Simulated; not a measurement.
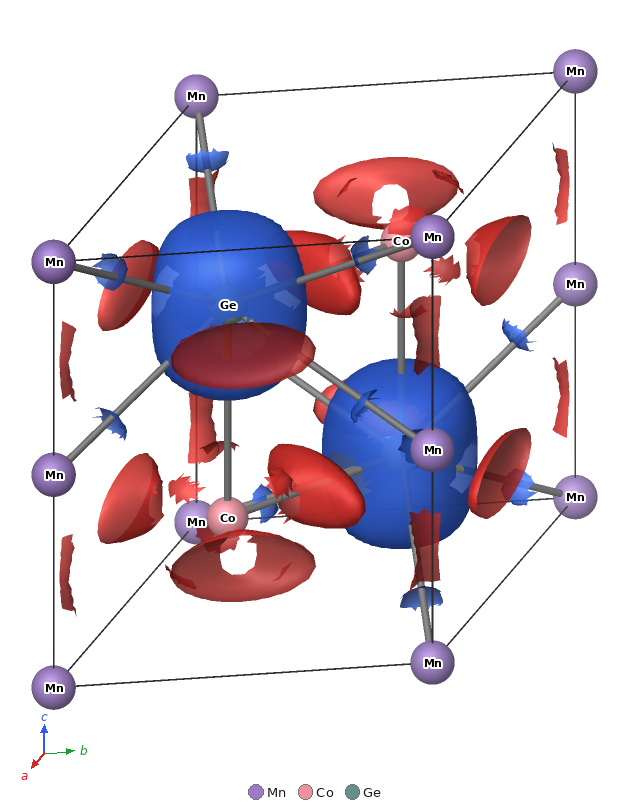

Figure. MnCoGe. Bonding charge density, ρ(crystal) − Σ ρ(neutral atoms): red surfaces at +0.03 and blue ones at −0.03 e/Å³, in the conventional cell seen at an oblique angle (the regions close to the nuclei are left out). Cores are masked to 0.9 Å (Mn), 0.8 Å (Co) and 0.8 Å (Ge).

Space group P6_3/mmc; spin-polarised. Net moment 6.2 μB in the 6-atom cell of the calculation; other magnetic orders weren't tried. The cell comes from a database of computed structures, not from a measurement.

The calculation used an electronic-structure code, DFT PBE, scalar-relativistic, plane waves, PAW.

Core electrons are frozen (PAW), so the fields are smoothed inside the atomic spheres.

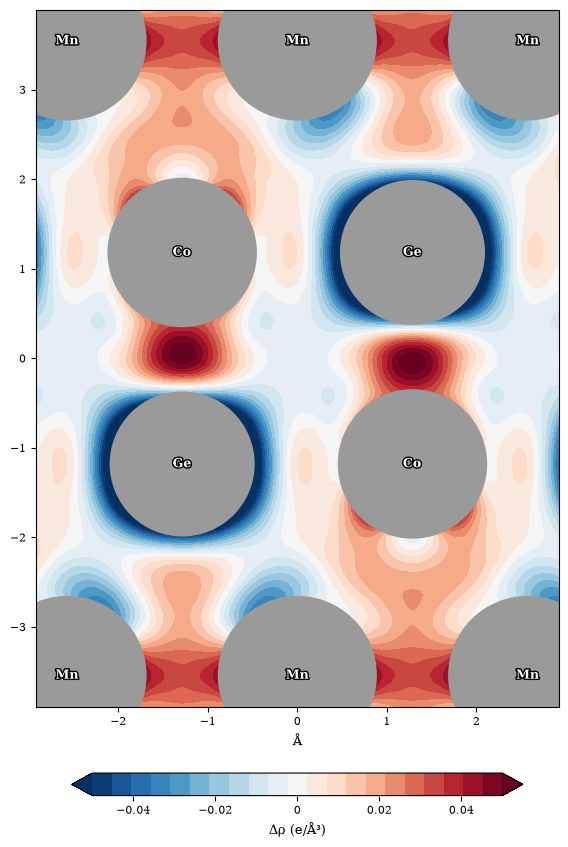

The same field as a map on the (110) plane of the conventional cell, with grey discs over the atomic cores.

Question: Where does charge go when the atoms form this crystal?

Answer: Co–Ge (2.36 Å): Δρ is +0.05 e/Å³ at the midpoint. Mn–Mn (2.57 Å): Δρ is +0.03 e/Å³ at the midpoint. Co–Mn (2.69 Å): Δρ is +0.016 e/Å³ at the midpoint. Ge–Mn (2.69 Å): Δρ is about zero at the midpoint. Over the whole cell, outside the masked cores, the largest gain, 0.05 e/Å³, lies 1.2 Å from a cobalt nucleus and 1.2 Å from a germanium one, and the largest loss lies at the edge of the masked core of Ge. The rearranged charge, half the integral of |Δρ|, is about 0.12 e an atom. Bader charges: Mn +0.47, Co −0.30 and Ge −0.16 e. Among metals such charges hang on how the charge between the atoms is shared out.

Timing: the run behind this (6 atoms in its input) took 2.4 min of wall time on 2 threads of Arm Neoverse N1, with a peak memory of 0.8 GiB. Command: `dft run input.yaml --threads 2 --pin off --max-ram 4096MiB --backend cpu --events-out ev --progress --plain --runs-dir out`. The host was shared, so the time is rough. The program was a development build.
